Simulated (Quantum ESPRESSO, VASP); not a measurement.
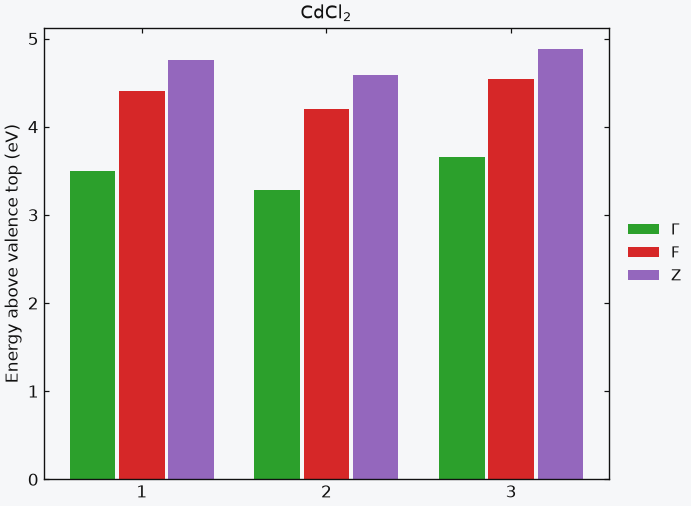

Lowest conduction level at each named k point, counted from the valence-band top at F, by several methods on one cell of CdCl2, space group R-3m, 3 atoms in the primitive cell; a = 3.771 Å, c = 17.104 Å (hexagonal axes). All runs are without spin-orbit coupling and carry no moments. In reduced coordinates of the cell that was run, F is (0.5, 0.5, 0) and Z is (0.5, 0.5, 0.5). The cell is at 6 GPa in PBE.

**Which column is which method? They are PBE, PBEsol and LDA.**

1 is PBEsol; 2 is LDA; 3 is PBE.

| method | program | Γ (eV) | F (eV) | Z (eV) |
| --- | --- | --- | --- | --- |
| LDA | Quantum ESPRESSO | 3.28 | 4.20 | 4.59 |
| PBEsol | VASP | 3.50 | 4.41 | 4.76 |
| PBE | VASP | 3.66 | 4.54 | 4.88 |

**Do the methods agree on which of these conduction levels is lowest?**

Yes: all put it at Γ.

Settings. LDA: GBRV 1.5 LDA, 8×8×8 k mesh, 612 eV cutoff, Fermi-Dirac smearing of 0.05 eV (Quantum ESPRESSO 7.5). PBEsol: VASP PAW PBE potentials, release 64 (Cd, Cl), 8×8×8 k mesh, 520 eV cutoff, Fermi-Dirac smearing of 0.05 eV (VASP). PBE: VASP PAW PBE potentials, release 64 (Cd, Cl), 8×8×8 k mesh, 520 eV cutoff, Fermi-Dirac smearing of 0.05 eV (VASP 6.6.1).

The runs come from different programs, which adds differences of its own. The cell's inner coordinates are idealised or old. LDA, GGA and most meta-GGA functionals understate gaps. PBEsol: the PAW data sets were made with another functional.

Wall times: LDA single point in Quantum ESPRESSO, 63 s on 2 MPI ranks of Intel Xeon Platinum 8259CL (Skylake/Cascade Lake). The hosts were shared with other jobs.
